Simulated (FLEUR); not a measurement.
**A series of single points on NbRu**

System: NbRu (C2/m, 2 atoms in the cell).
Method: Kohn-Sham DFT of a periodic cell, LDA, all-electron, no spin polarisation (FLEUR MaX-R8.1 (later development tree)).

The 5 runs differ only in the geometry, by an even scaling of the cell at fixed fractional positions. The structure derives from a Materials Project entry.

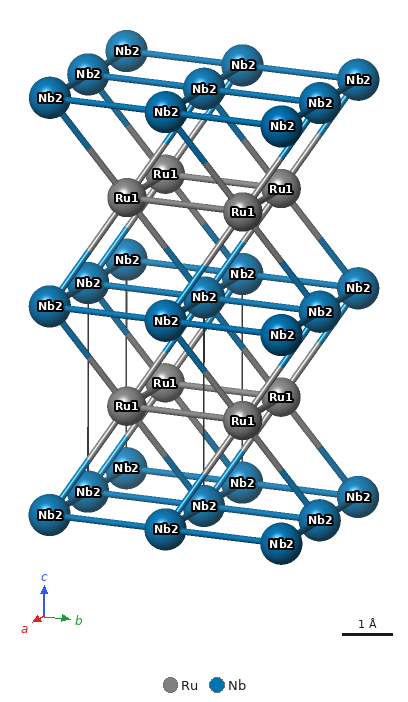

Figure 1. The structure of run 3 (ball-and-stick view of the cell of the calculation, repeated 2 × 2 × 2, seen slightly off an axis; atoms are numbered from 1 in the order of the input). An atom can appear more than once, as a periodic image.

**Input of run 3**
```
<?xml version="1.0" encoding="UTF-8" standalone="no"?>
<fleurInput fleurInputVersion="0.39">
   <comment>
      NbRu                                                                                                
   </comment>
   <calculationSetup>
      <cutoffs Kmax="4.32" Gmax="13.4" GmaxXC="13.4" numbands="0"/>
      <scfLoop itmax="60" minDistance="0.00001" maxIterBroyd="15" imix="Anderson" alpha="0.05" precondParam="0.0" spinf="2.0" sdNocoIR="T"/>
      <coreElectrons ctail="T" frcor="F" kcrel="0" coretail_lmax="0"/>
      <xcFunctional name="vwn" relativisticCorrections="F"/>
      <magnetism jspins="1"/>
      <soc l_soc="F" theta="0.0" phi="0.0" spav="F"/>
      <expertModes spex="0" secvar="F"/>
      <geometryOptimization l_f="F" forcealpha="1.0" forcemix="BFGS" epsdisp="0.00001" epsforce="0.00001"/>
      <ldaU l_linMix="F" mixParam="0.05" spinf="1.0"/>
   </calculationSetup>
   <cell>
      <bzIntegration valenceElectrons="29.0" mode="hist" fermiSmearingEnergy="0.00183747">
         <kPointListSelection listName="default-1"/>
         <!-- k-points included here -->
         <xi:include xmlns:xi="http://www.w3.org/2001/XInclude" href="kpts.xml"> </xi:include>
      </bzIntegration>
      <!-- symmetry operations included here -->
      <xi:include xmlns:xi="http://www.w3.org/2001/XInclude" href="sym.xml"> </xi:include>
      <bulkLattice scale="1.0000000000">
         <bravaisMatrix>
            <row-1>    4.4010460087540348    -3.0937178817357749     0.0000000000000000</row-1>
            <row-2>    4.4010460087540348     3.0937178817357749     0.0000000000000000</row-2>
            <row-3>   -0.0273756480840931     0.0000000000000000     8.0069340346534528</row-3>
         </bravaisMatrix>
      </bulkLattice>
   </cell>
   <atomSpecies>
      <species name="Ruthenium (Ru)" element="Ru" atomicNumber="44">
         <mtSphere radius="2.27" gridPoints="773" logIncrement="0.016"/>
         <atomicCutoffs lmax="9" lnonsphr="9"/>
         <electronConfig flipSpins="F">
            <coreConfig>(1s1/2) (2s1/2) (2p1/2) (2p3/2) (3s1/2) (3p1/2) (3p3/2) (3d3/2) (3d5/2)</coreConfig>
            <valenceConfig>(4s1/2) (4p1/2) (4p3/2) (5s1/2) (4d3/2) (4d5/2)</valenceConfig>
            <stateOccupation state="(5s1/2)" spinUp="0.500000" spinDown="0.500000"/>
            <stateOccupation state="(4d3/2)" spinUp="1.400000" spinDown="1.400000"/>
            <stateOccupation state="(4d5/2)" spinUp="2.100000" spinDown="2.100000"/>
         </electronConfig>
         <energyParameters s="5" p="5" d="4" f="4"/>
         <lo type="SCLO" l="0" n="4" eDeriv="0"/>
         <lo type="SCLO" l="1" n="4" eDeriv="0"/>
         <lo type="SCLO" l="1" n="4" eDeriv="1"/>
         <lo type="SCLO" l="2" n="4" eDeriv="2"/>
         <lo type="SCLO" l="3" n="4" eDeriv="2"/>
      </species>
      <species name="Niobium (Nb)" element="Nb" atomicNumber="41">
         <mtSphere radius="2.27" gridPoints="773" logIncrement="0.016"/>
         <atomicCutoffs lmax="9" lnonsphr="9"/>
         <electronConfig flipSpins="F">
            <coreConfig>(1s1/2) (2s1/2) (2p1/2) (2p3/2) (3s1/2) (3p1/2) (3p3/2) (3d3/2) (3d5/2)</coreConfig>
            <valenceConfig>(4s1/2) (4p1/2) (4p3/2) (5s1/2) (4d3/2) (4d5/2)</valenceConfig>
            <stateOccupation state="(5s1/2)" spinUp="0.500000" spinDown="0.500000"/>
            <stateOccupation state="(4d3/2)" spinUp="0.800000" spinDown="0.800000"/>
            <stateOccupation state="(4d5/2)" spinUp="1.200000" spinDown="1.200000"/>
         </electronConfig>
         <energyParameters s="5" p="5" d="4" f="4"/>
         <lo type="SCLO" l="0" n="4" eDeriv="0"/>
         <lo type="SCLO" l="1" n="4" eDeriv="0"/>
         <lo type="SCLO" l="1" n="4" eDeriv="1"/>
         <lo type="SCLO" l="2" n="4" eDeriv="2"/>
         <lo type="SCLO" l="3" n="4" eDeriv="2"/>
      </species>
   </atomSpecies>
   <atomGroups>
      <atomGroup species="Ruthenium (Ru)">
         <relPos label="                   1">1.000/2.000 1.000/2.000 1.000/2.000</relPos>
         <force calculate="T" relaxXYZ="TTT"/>
      </atomGroup>
      <atomGroup species="Niobium (Nb)">
         <relPos label="                   2">.0000000000 .0000000000 .0000000000</relPos>
         <force calculate="T" relaxXYZ="TTT"/>
      </atomGroup>
   </atomGroups>
   <output dos="F" band="F" slice="F">
      <checks vchk="F" cdinf="F"/>
      <bandDOS minEnergy="-.5*Htr" maxEnergy="0.5*Htr" sigma="0.015" storeEVData="T"/>
      <vacuumDOS vacdos="F" integ="F" star="F" nstars="0" locx1="0.0" locy1="0.0" locx2="0.0" locy2="0.0" nstm="0" tworkf="0.0"/>
      <unfoldingBand unfoldBand="F" supercellX="1" supercellY="1" supercellZ="1"/>
      <plotting iplot="0" polar="F">
         <plot TwoD="T" vec1="  1.0  0.0  0.0" vec2="  0.0  1.0  0.0" vec3="  0.0  0.0  1.0" zero="  0.0  0.0  0.0" file="plot"/>
      </plotting>
      <chargeDensitySlicing numkpt="0" minEigenval="0.0" maxEigenval="0.0" nnne="0" pallst="F"/>
      <specialOutput eonly="F"/>
      <moessbauerParams electricFieldGradient="T" isomerShift="T" coreHyperfine="T" valenceHyperfine="T"/>
      <magneticCircularDichroism mcd="F" energyLo="-10.0" energyUp="0.0"/>
   </output>
  <!-- We include the file relax.xml here to enable relaxations (see documentation) -->
  <xi:include xmlns:xi="http://www.w3.org/2001/XInclude" href="relax.xml"> <xi:fallback/> </xi:include>
</fleurInput>
```

Command:
```bash
inpgen -f crystal.txt -profile fastHighL; fleur_MPI
```

Lattice vectors (Å) and fractional positions of run 3:
```
   2.328933   -1.637125    0.000000
   2.328933    1.637125    0.000000
  -0.014487    0.000000    4.237087
Ru  0.500000  0.500000  0.500000
Nb  0.000000  0.000000  0.000000
```

Run 4 has the same physical settings and fractional positions; its lattice vectors (Å) are:
```
   2.359581   -1.658669    0.000000
   2.359581    1.658669    0.000000
  -0.014677    0.000000    4.292845
```

**Results, with one run withheld**

```csv
run,volume per atom (Å³),"free energy per atom, from the lowest run given (meV)"
1,15.186,0.00
2,15.509,7.08
3,16.155,49.93
4,16.801,?
5,17.124,171.71
```

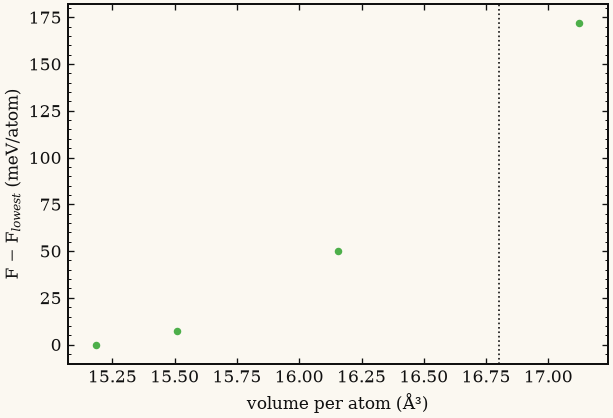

Figure 2. Free energy per atom of the runs given; the dotted line marks run 4.

What should run 4 give?

A quadratic polynomial in V^(−2/3) (the Birch–Murnaghan form), fitted to the 4 runs given, misses them by at most 0.06 meV per atom. With x = V^(−2/3) − 0.15772 Å⁻², it reads F = 33.715 − 11791 x + 1.0249e+06 x² (meV per atom). At run 4 it gives 124.46 meV per atom, and the run itself gives 124.58. The fit has no minimum inside this range.

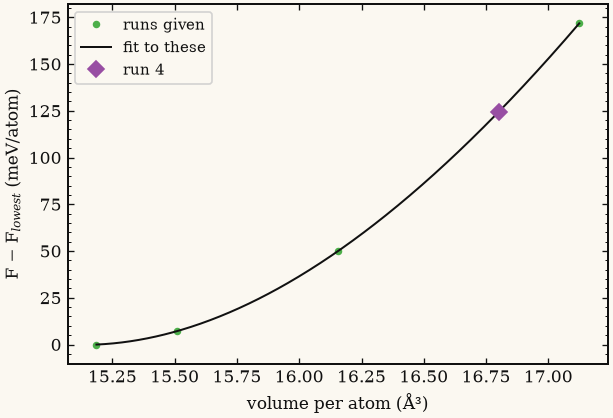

Figure 3. The fit and the withheld run.

**Output (run 4)**
```
Welcome to FLEUR        (www.flapw.de)
      MaX-Release 8.1          (www.max-centre.eu)

 ========== k-point set info ==========
 Selected k-point list: default-1
 k-point list type: mesh
 10 x 10 x 6
 Number of k points: 172

 ------------Calculation Setup---------------------------
 Number of MPI-tasks      :            1
 Number of PE/node        :            1
 Number of OMP-threads    :            1
 Most efficient MPI parallelization for:
           1           2           4          43          86         172
 Additional eigenvalue parallelization possible
 Number of basis functions:          388
 Approximate size of matrices (H+S) per k-point:         0.002 GB
 --------------------------------------------------------

 Iteration:     1   Distance:      15.32004971 me/bohr^3

 Iteration:     2   Distance:      13.80500244 me/bohr^3

 Iteration:     3   Distance:       5.25113999 me/bohr^3

 Iteration:     4   Distance:       3.79531506 me/bohr^3

 Iteration:     5   Distance:       2.22941021 me/bohr^3

 Iteration:     6   Distance:       1.00004660 me/bohr^3

 Iteration:     7   Distance:       0.49456870 me/bohr^3

 Iteration:     8   Distance:       0.22133765 me/bohr^3

 Iteration:     9   Distance:       0.04857348 me/bohr^3

 Iteration:    10   Distance:       0.03051208 me/bohr^3

 Iteration:    11   Distance:       0.00417864 me/bohr^3

 Iteration:    12   Distance:       0.00281503 me/bohr^3

 Iteration:    13   Distance:       0.00050939 me/bohr^3

 Iteration:    14   Distance:       0.00023860 me/bohr^3

 Iteration:    15   Distance:       0.00006056 me/bohr^3

 Iteration:    16   Distance:       0.00004987 me/bohr^3

 Iteration:    17   Distance:       0.00004355 me/bohr^3

 Iteration:    18   Distance:       0.00001593 me/bohr^3

 Iteration:    19   Distance:       0.00000331 me/bohr^3

 ********************************************************************
 Run finished successfully
 Stop message:
   all done
 ********************************************************************
```

Time and hardware: 5 timed runs behind this (LDA equation of state; inputs of 2 atoms) took 2 to 2.5 min of wall time each (median 2.3 min), on one thread of Arm Neoverse V2. The hosts were shared, so the times are rough.
